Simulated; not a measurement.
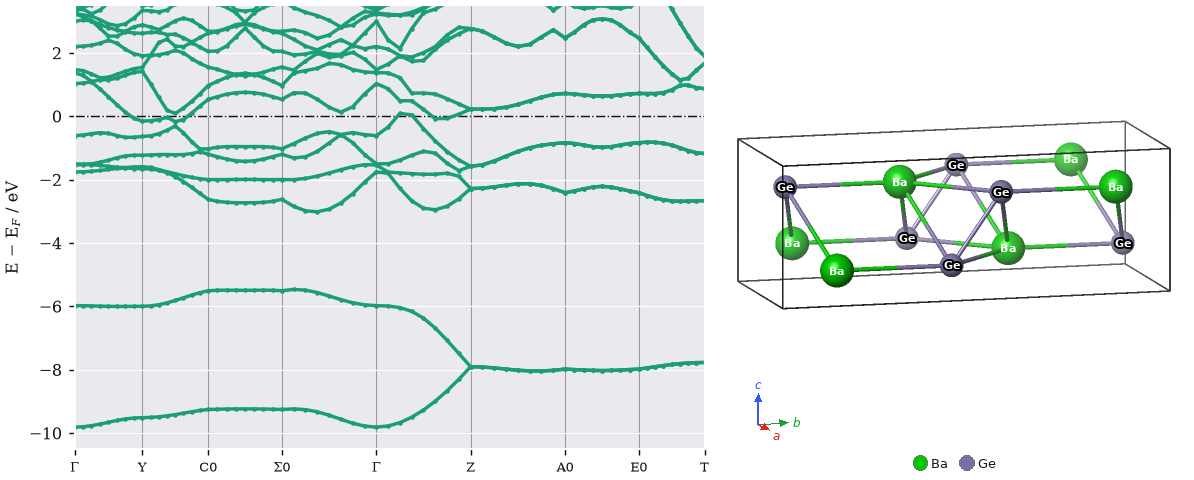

Band structure, beside the structure. Energies are counted from the Fermi level. The path runs straight from each named point to the next.

System: BaGe, space group Cmcm (No. 63), 4 atoms in the cell.

Space group Cmcm (No. 63). a = 5.057 Å, b = 11.942 Å, c = 4.299 Å, α = 90.00°, β = 90.00°, γ = 90.00°
```json
{"atom": "Ba", "site": "4c", "symmetry": "m2m", "x": "0.0000", "y": "0.1400", "z": "0.2500"}
{"atom": "Ge", "site": "4c", "symmetry": "m2m", "x": "0.0000", "y": "0.4360", "z": "0.2500"}
```

Computed with an electronic-structure code: DFT, PBE, all-electron LAPW, scalar-relativistic, no spin polarisation, 7×7×8 k mesh, Fermi-Dirac smearing of 0.03 eV.

### Is there a gap at the Fermi level?

A metal: bands cross the Fermi level along this path.

### Which levels at E0 lie nearest to the Fermi level?

At E0 the nearest levels lie 0.83 eV below and 0.72 eV above the Fermi level.

Timing: the run behind this (4 atoms in its input) took 4.2 min on one thread (processor not recorded). The program was a development build.
